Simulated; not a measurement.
Run report: Ge5H2, geometry relaxation (part 2 of 2)

The same run, continued: Ge5H2 (slab, 7 atoms in the cell); DFT r2SCAN, scalar-relativistic, plane waves, PAW, no spin polarisation; cutoff 500 eV, 7×7×1 k-mesh, Gaussian smearing of 0.05 eV. The structure derives from an entry of the Crystallography Open Database. The input holds or restrains some coordinates.

Geometry of the input (Å; fractional positions):
```
4.0128  0.0000  0.0000
0.0000  4.0128  0.0000
0.0000  0.0000  23.5873
H  0.5000  0.8215  0.3604
H  0.5000  0.1785  0.3604
Ge 0.5000  0.5000  0.3990
Ge 0.0000  0.5000  0.4592
Ge 0.0000  0.0000  0.5193
Ge 0.5000  0.0000  0.5795
Ge 0.5000  0.5000  0.6396
```

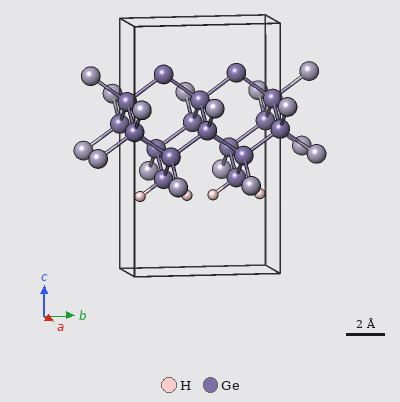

*The geometry at step 2 of the log (ball-and-stick view of the 1 × 2 repeat of the cell, with the vacuum cut short, seen slightly off an axis; neighbours outside the cell are drawn fainter).*

**Log, continued**
```
SCF iter   1: F=—  HF=-21543.923446 eV  |F-HF|=—  |Δ(HF+E_count)|=         —  Δρ=8.46e-5  dr2=2.15e-5  dr2_τ=7.97e-5  ethr=1.01e-6  p=-0.059 e·Å  D=-2.80e-2 V/Å  ΔV_dip=0.66 eV  dr2_dipole=1.02e-6  V_vac-E_F(+/−)=5.39/4.73 eV  ⟨swp⟩=2.0  Hψ=1214  notcnv=0  defer=36
efield: sawtooth ramp at fractional position 0.9500 (handed on by an earlier solve), width 0.1000; the density the first Hamiltonian is built on has a dipole p = -0.059 e·Å; the dipole correction subtracts the counter field D = -2.80e-2 V/Å, which shifts the + side's vacuum level by +0.66 eV against the − side's; the planar-averaged density in the ramp window peaks in size at 3.2e-7 e/Å³
preconditioner: auto → LDOS  [insulator: Δε(μ)=0.113 eV  Ē_g=22.570 eV  σ=0.050 eV  W_gap=0.64  n_scr=58 (ndim 8)  ℏωp=16.2 eV  f_vac=0.620  D(μ)=2.96/eV (n_scr^D=8)  ε∞_Penn≈1.5  β→1.0]
SCF iter   2: F=—  HF=-21543.923555 eV  |F-HF|=—  |Δ(HF+E_count)|=   1.08e-4  Δρ=3.08e-5  dr2=4.60e-6  dr2_τ=4.45e-8  ethr=2.99e-8  p=-0.059 e·Å  D=-2.81e-2 V/Å  ΔV_dip=0.66 eV  dr2_dipole=1.80e-7  V_vac-E_F(+/−)=5.39/4.73 eV  ⟨swp⟩=2.7  Hψ=1291  notcnv=0  defer=36
SCF iter   3: F=—  HF=-21543.923555 eV  |F-HF|=—  |Δ(HF+E_count)|=   7.96e-7  Δρ=1.45e-5  dr2=1.02e-6  dr2_τ=1.28e-8  ethr=6.39e-9  p=-0.059 e·Å  D=-2.81e-2 V/Å  ΔV_dip=0.66 eV  dr2_dipole=1.15e-8  V_vac-E_F(+/−)=5.39/4.73 eV  ⟨swp⟩=2.0  Hψ=1233  notcnv=0  defer=36
SCF iter   4: F=—  HF=-21543.923555 eV  |F-HF|=—  |Δ(HF+E_count)|=   2.46e-7  Δρ=5.18e-6  dr2=1.46e-7  dr2_τ=1.85e-9  ethr=1.42e-9  p=-0.059 e·Å  D=-2.81e-2 V/Å  ΔV_dip=0.66 eV  dr2_dipole=1.52e-8  V_vac-E_F(+/−)=5.39/4.73 eV  ⟨swp⟩=2.0  Hψ=1233  notcnv=0  defer=36
SCF iter   5: F=-21543.923555 eV  HF=-21543.923555 eV  |F-HF|=4.07e-8  |Δ(HF+E_count)|=   2.85e-8  Δρ=2.05e-6  dr2=7.64e-8  dr2_τ=3.09e-10  ethr=1.39e-10  p=-0.059 e·Å  D=-2.81e-2 V/Å  ΔV_dip=0.66 eV  dr2_dipole=1.53e-8  V_vac-E_F(+/−)=5.39/4.73 eV  ⟨swp⟩=9.7  Hψ=2734  notcnv=0
SCF 3 converged in 5 iterations: F = -21543.923555 eV  dr2 = 7.64e-8
relax step   3: F+E_penalty+E_count = -21543.92355509 eV  Δ(F+E_penalty+E_count) = -7.959e-5 eV  max|allowed force component| = 3.433e-3 eV/Å  Δτ_max = 0.0041 Å  (5 SCF iters, accepted)
iter 1 solved again at ethr=1.06e-10 eV; its pass at ethr=3.10e-3 eV (dr2=7.63e-8 eV) is discarded
SCF iter   1: F=—  HF=-21543.923555 eV  |F-HF|=—  |Δ(HF+E_count)|=         —  Δρ=2.05e-6  dr2=7.64e-8  dr2_τ=3.10e-10  ethr=1.06e-10  p=-0.059 e·Å  D=-2.81e-2 V/Å  ΔV_dip=0.66 eV  dr2_dipole=1.53e-8  V_vac-E_F(+/−)=5.39/4.73 eV  ⟨swp⟩=1.0  Hψ=2127  notcnv=0
efield: sawtooth ramp at fractional position 0.9500 (kept from the solve that this one continues, or follows in the run), width 0.1000; the density the first Hamiltonian is built on has a dipole p = -0.059 e·Å; the dipole correction subtracts the counter field D = -2.81e-2 V/Å, which shifts the + side's vacuum level by +0.66 eV against the − side's; the planar-averaged density in the ramp window peaks in size at 3.0e-7 e/Å³
preconditioner: auto → LDOS  [insulator: Δε(μ)=0.112 eV  Ē_g=22.570 eV  σ=0.050 eV  W_gap=0.64  n_scr=58 (ndim 8)  ℏωp=16.2 eV  f_vac=0.620  D(μ)=2.95/eV (n_scr^D=8)  ε∞_Penn≈1.5  β→1.0]
SCF iter   2: F=-21543.923555 eV  HF=-21543.923555 eV  |F-HF|=1.67e-8  |Δ(HF+E_count)|=   2.47e-8  Δρ=1.28e-6  dr2=2.59e-8  dr2_τ=4.26e-11  ethr=1.06e-10  p=-0.059 e·Å  D=-2.81e-2 V/Å  ΔV_dip=0.66 eV  dr2_dipole=3.95e-9  V_vac-E_F(+/−)=5.39/4.73 eV  ⟨swp⟩=5.6  Hψ=2497  notcnv=0
SCF 4 converged in 2 iterations: F = -21543.923555 eV  dr2 = 2.59e-8
SCF converged after 2 iterations
Free energy (F): -21543.923555 eV
Harris-Foulkes:  -21543.923555 eV  (|F-HF|=1.67e-8)
Internal energy: -21543.919873 eV  (E = F + TS)
E sigma→0 (E₀):  -21543.921714 eV
Entropy (-TS):   -0.003682 eV (-0.526 meV/atom)
Fermi energy:    -1.108132 eV
Dipole field:    D = -0.028126 V/Å  (p = -0.059038 e·Å, saw-weighted, corrected)
Work function:   Φ+ = 5.3894 eV   Φ− = 4.7260 eV
Levels:          The Fermi level and band energies are counted from a zero that moves with the ramp; work functions are not
--- Per-component energies (eV) ---
  E_band       = -1422.122436
  E_kinetic    = 577.990410
  E_local      = -67409.664585  (includes V_loc(G=0)·N_el)
  E_nonlocal   = 2099.708333
  E_hartree    = 32636.386515
  E_xc         = -360.774405
  E_vxc        = -361.691739  (∫ρ·V_xc dr)
  E_paw        = -10168.036150  (= ΣΔE_a)
  E_vpaw       = -1622.896649  (= ΣTr[D̂ρ^β])
  E_aug_tail   = -0.000756  (compensation charges beyond the density's cutoff)
  E_vtau       = 20.938397  (kinetic-family band-sum trace: ∫τ·v_τ [+ j·A + Jᵃ·Aᵃ] dr)
  E_efield     = 0.000830  (sawtooth field / dipole correction)
  E_vefield    = 0.711745  (∫n·V_field dr)
  E_ewald      = 21085.898764
  E_core_change = -5.428829  (= ΣΔE_core)
  E_smearing   = -0.003682  (= −TS)
  E_closure    = -0.000000  (closes the sum)
  Σ components = -21543.923555   (vs F -21543.923555, Δ=0.00e0)
--- Forces (eV/Å), atoms counted from 1 ---
  atom   1  H      0.00000000    -0.73327706     0.28250712
  atom   2  H      0.00000000     0.73327706     0.28250712
  atom   3  Ge     0.00000000     0.00000000    -0.35353917
  atom   4  Ge     0.00000000     0.00000000    -0.21409156
  atom   5  Ge     0.00000000     0.00000000     0.00342638
  atom   6  Ge     0.00000000     0.00000000    -0.00231621
  atom   7  Ge     0.00000000     0.00000000     0.00151587
  max |Σ_I F_I| component: 9.55e-6 eV/Å
--- Band table (eV; the first three rows and the last of 16) ---
  k-point 0: bands = ["-26.0567", "-25.9889", "-25.9883", "-25.9773", "-25.9490", "-25.9348", "-25.8563", "-25.8309", "-25.8185", "-25.7818", "-25.7619", "-25.7240", "-25.7231", "-25.7176", "-25.7126", "-25.7121", "-25.6756", "-25.6508", "-25.6317", "-25.6314", "-25.5010", "-25.4996", "-25.4583", "-25.4501", "-25.4042", "-13.3113", "-11.9876", "-10.1027", "-7.5583", "-4.5407", "-3.6266", "-3.1787", "-2.5939", "-1.7389", "-1.3878", "-1.1923", "0.7194", "0.9094", "1.3065", "1.3365", "1.8229", "3.0173", "3.5062", "3.6026"]
  k-point 1: bands = ["-26.0607", "-25.9902", "-25.9900", "-25.9644", "-25.9598", "-25.9201", "-25.8589", "-25.8328", "-25.8224", "-25.7845", "-25.7649", "-25.7296", "-25.7233", "-25.7143", "-25.7134", "-25.7041", "-25.6761", "-25.6500", "-25.6310", "-25.6246", "-25.4993", "-25.4983", "-25.4638", "-25.4590", "-25.3980", "-13.1489", "-11.8590", "-9.9269", "-7.7234", "-5.2082", "-3.9442", "-3.4528", "-3.0465", "-2.2965", "-1.6939", "-0.9317", "0.9806", "1.3272", "1.3685", "2.1301", "2.7576", "3.1260", "3.7649", "4.1106"]
  k-point 2: bands = ["-26.0606", "-26.0009", "-25.9932", "-25.9700", "-25.9414", "-25.8991", "-25.8664", "-25.8330", "-25.8292", "-25.7896", "-25.7712", "-25.7334", "-25.7233", "-25.7154", "-25.7074", "-25.6940", "-25.6771", "-25.6480", "-25.6295", "-25.6168", "-25.5067", "-25.4952", "-25.4685", "-25.4608", "-25.3964", "-12.6839", "-11.5570", "-9.4559", "-8.2209", "-6.5454", "-5.1410", "-4.2436", "-2.6810", "-2.3579", "-1.6410", "-1.4730", "1.0402", "1.3315", "1.4980", "2.5962", "3.4954", "3.9856", "4.2815", "4.9096"]
  k-point 15: bands = ["-26.0544", "-26.0300", "-25.9863", "-25.9664", "-25.9218", "-25.8806", "-25.8668", "-25.8443", "-25.8211", "-25.7887", "-25.7874", "-25.7242", "-25.7210", "-25.7190", "-25.6849", "-25.6822", "-25.6785", "-25.6628", "-25.6371", "-25.6196", "-25.5212", "-25.5010", "-25.4666", "-25.4453", "-25.3962", "-10.5532", "-10.0463", "-9.5090", "-8.9653", "-8.2605", "-6.9432", "-4.2980", "-4.2790", "-3.6833", "-3.5678", "-1.7339", "-1.1951", "1.4080", "1.9194", "2.3729", "2.6836", "4.0963", "4.6168", "5.5025"]
--- Relaxed structure (3 steps of the walk, 3 accepted, 0 SCFs on fresh bases) ---
  F+E_penalty+E_count = -21543.92355509 eV   max|allowed force component| = 3.433e-3 eV/Å
  atoms:
    - { symbol: H, position: [0.5, 0.8214857833, 0.3603634112] }
    - { symbol: H, position: [0.5, 0.1785142167, 0.3603634112] }
    - { symbol: Ge, position: [0.5, 0.5, 0.399040665] }
    - { symbol: Ge, position: [0.0, 0.5, 0.459189646] }
    - { symbol: Ge, position: [0.0, 0.0, 0.5188103541954521] }
    - { symbol: Ge, position: [0.5, 0.0, 0.5789920500621433] }
    - { symbol: Ge, position: [0.5, 0.5, 0.6403679847317002] }
```

**Trajectory as extended XYZ (Å, eV, eV/Å), 3 frames, from step=1 to step=3**
```
7
Lattice="4.0128 0.0000 0.0000 0.0000 4.0128 0.0000 0.0000 0.0000 23.5873" Properties=species:S:1:pos:R:3:forces:R:3 step=1 energy=-21543.92038
H     2.0064    3.2965    8.5000    0.0000  -0.7321   0.2827
H     2.0064    0.7163    8.5000    0.0000   0.7321   0.2827
Ge    2.0064    2.0064    9.4123    0.0000   0.0000  -0.3429
Ge    0.0000    2.0064   10.8310    0.0000   0.0000  -0.1404
Ge    0.0000    0.0000   12.2498    0.0000   0.0000  -0.1048
Ge    2.0064    0.0000   13.6685    0.0000   0.0000  -0.1595
Ge    2.0064    2.0064   15.0873    0.0000   0.0000   0.1825
7
Lattice="4.0128 0.0000 0.0000 0.0000 4.0128 0.0000 0.0000 0.0000 23.5873" Properties=species:S:1:pos:R:3:forces:R:3 step=2 energy=-21543.92347
H     2.0064    3.2965    8.5000    0.0000  -0.7333   0.2824
H     2.0064    0.7163    8.5000    0.0000   0.7333   0.2824
Ge    2.0064    2.0064    9.4123    0.0000   0.0000  -0.3552
Ge    0.0000    2.0064   10.8310    0.0000   0.0000  -0.2229
Ge    0.0000    0.0000   12.2354    0.0000   0.0000   0.0363
Ge    2.0064    0.0000   13.6581    0.0000   0.0000  -0.0039
Ge    2.0064    2.0064   15.1086    0.0000   0.0000  -0.0193
7
Lattice="4.0128 0.0000 0.0000 0.0000 4.0128 0.0000 0.0000 0.0000 23.5873" Properties=species:S:1:pos:R:3:forces:R:3 step=3 energy=-21543.92356
H     2.0064    3.2965    8.5000    0.0000  -0.7333   0.2825
H     2.0064    0.7163    8.5000    0.0000   0.7333   0.2825
Ge    2.0064    2.0064    9.4123    0.0000   0.0000  -0.3535
Ge    0.0000    2.0064   10.8310    0.0000   0.0000  -0.2141
Ge    0.0000    0.0000   12.2373    0.0000   0.0000   0.0034
Ge    2.0064    0.0000   13.6569    0.0000   0.0000  -0.0023
Ge    2.0064    2.0064   15.1046    0.0000   0.0000   0.0014
```

**Summary**

- outcome: converged under the restraints of the input
- electrons treated: 72
- free energy: −21543.9236 eV
- work function, top face: 5.39 eV
- work function, bottom face: 4.73 eV
- Fermi energy: −1.108 eV
- gap on the k-point mesh: none (metallic)
- final volume: 379.82 Å³
- work function (upper face): 5.39 eV
- largest force (length of the vector) at the end, held atoms and coordinates included: 0.786 eV/Å
- hardware: 2 threads of Intel Xeon (Sapphire Rapids), 32 GiB of memory available, shared host
- wall time: 49 s (CPU time 95 s)
- peak memory: 1.2 GiB
